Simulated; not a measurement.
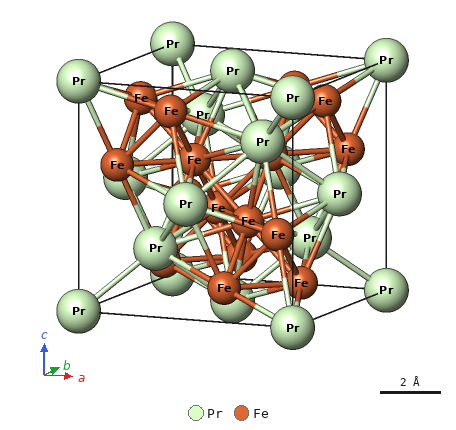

Shown here is a ball-and-stick view of the crystal, taken slightly off an axis. The conventional unit cell is drawn as a box.

The composition is PrFe2.

> Give the prototype.

Cubic Laves phase (C15, MgCu₂ type).

> What does the coordination shell of Fe look like?

Six Pr and six Fe (about 3.2 Å to Pr, 2.8 Å to Fe).

> What kind of network do the bonds form?

The bonds build a three-dimensional framework.

The model is a structure as deposited in the Crystallography Open Database, scaled to 103.5 % of the listed volume; its atoms and cell weren't optimised. It went into a calculation with the program.

At this level of theory the cell isn't at rest (stretched, at -13 GPa), so its distances can differ from those at equilibrium, the more so the softer the solid.

The run behind this (12 atoms in its input) took 41 min on 2 threads (processor not recorded). The program was a development build.
